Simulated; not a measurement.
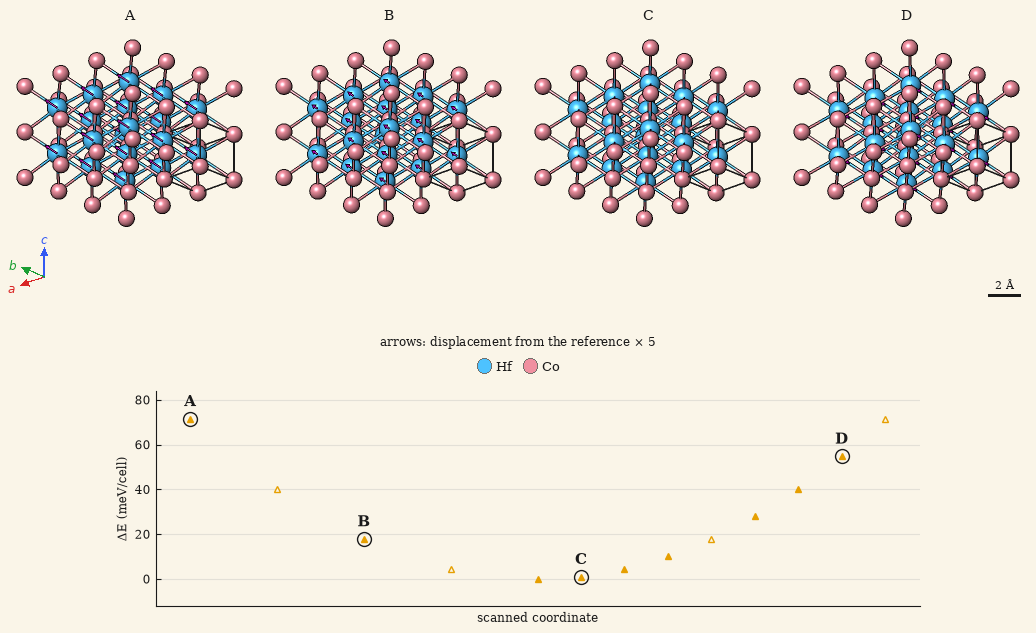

A scan of a crystal of HfCo (Pm-3m) along one coordinate. Hollow markers are points alike by symmetry, not computed again. The picture is a ball-and-stick view of the cell of the calculation, repeated 3 × 3 × 2 with one cell outlined, seen from a free direction. Purple arrows: displacements from the reference.

Theory: DFT PBEsol, scalar-relativistic, plane waves, PAW. Settings: plane-wave cutoff 420 eV; k-point mesh 16 × 16 × 16; occupations gaussian; smearing width 0.15 eV; no spin polarisation. Energies (free energies at the smearing named) are counted from the cell as listed in its source, which wasn't relaxed.

**Which coordinate changes from frame to frame?**

The whole Hf sublattice is shifted rigidly, towards the nearest copy of atom 2 (Co) at 2.740 Å, all else fixed. In the frames the displacement is −0.20 Å (A), −0.10 Å (B), 0.025 Å (C), 0.175 Å (D). Of the computed points the lowest is at the displacement 0.00 Å, 0.0 meV/cell. The end points stand at 71.7 meV/cell (−0.20 Å) and 71.7 meV/cell (0.20 Å). A fit over the points gives a curvature at zero of about 3.6 eV/Å² per cell. The well is symmetric. At the highest point the shortest interatomic distance is 2.54 Å, against 2.74 Å in the reference. The distortion takes the space group from Pm-3m to R3m.

Limits of the set-up: an element that often carries a moment was run without spin polarisation.

Timing: 9 of the runs behind this (PBEsol single point; inputs of 2 atoms) needed 8.2 to 53 s of wall time each (median 38 s), on one thread of Arm Neoverse V1. Launch command: `dft run input.yaml --threads 1 --pin off --max-ram 2560MiB --backend cpu --events-out ev --progress --plain --runs-dir out`. The hosts were shared with other jobs. The program was a development build.
